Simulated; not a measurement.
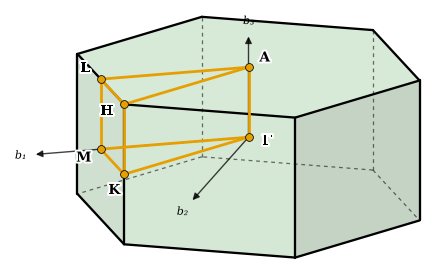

The figure shows the first Brillouin zone with its special points and a band path. Crystal: LiHfSe2, the end point of a relaxation at fixed volume with DFT PBE, scalar-relativistic, plane waves, PAW. All values are computed from the atomic coordinates in the standard setting (tolerance 0.002 Å).

Labels and path follow the convention of Hinuma et al. (2017), as computed by seekpath; the arrows show the directions of the reciprocal primitive vectors b₁, b₂, b₃.

### What lattice type do the shape and the labels point to?

A primitive hexagonal lattice (hP; extended symbol hP2). The zone is a hexagonal prism in its combinatorial type: 8 faces (6 with 4 edges, 2 with 6 edges), 18 edges, 12 vertices.

### In which order does the conventional band path visit the special points?

Γ–M–K–Γ–A–L–H–A | L–M | H–K

Run time: the PBE fixed-volume relaxation behind this (4 atoms in its input) needed 1.9 min on one thread (processor not recorded). The program was a development build.
